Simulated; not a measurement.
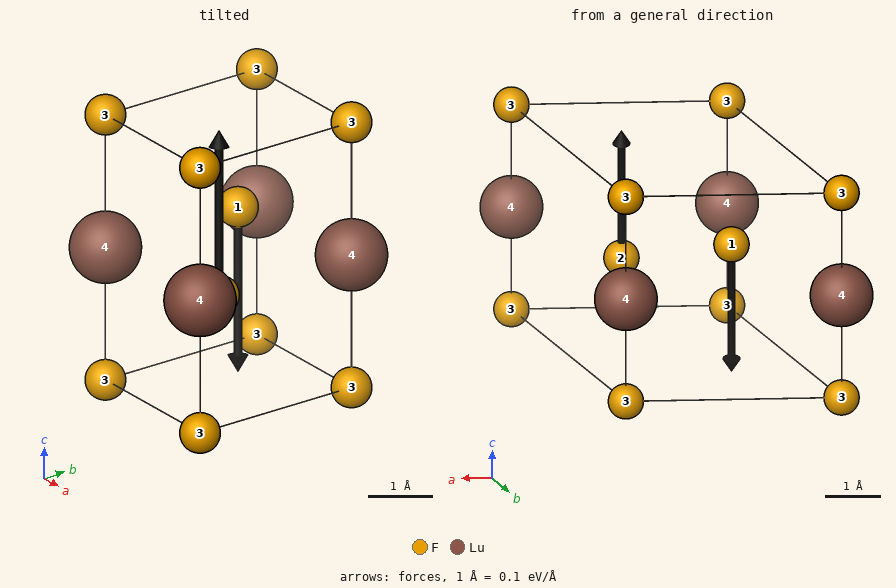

The crystal in a spheres-only representation, seen slightly off an axis and from a general direction. Lines trace the edges of the simulation cell. The arrows are the computed forces on the atoms.

System: LuF₃. Results below were computed with DFT LDA, scalar-relativistic, plane waves, PAW; the settings were plane-wave cutoff 420 eV, Brillouin-zone sampling on a 10×10×8 mesh, Gaussian smearing of 0.05 eV, no spin polarisation.

Question: Judging by the arrows, is the geometry relaxed?

Answer: No. The atoms still feel forces of up to about 0.24 eV/Å, far above a usual threshold of 0.01 to 0.03 eV/Å.

Question: Which atom feels the largest force?

Answer: F1 and F2, about 0.24 eV/Å.

The structure comes from a structure listed in the Materials Project. Earlier steps of the study may have refined or changed the cell and positions. It was the input of a calculation with the program.

The LDA single point behind this (4 atoms in its input) took 3.8 s of wall time on 2 threads of Intel Xeon Platinum 8488C (Sapphire Rapids), with a peak memory of 0.48 GiB. The host was shared, so the time is rough. The program was a development build.
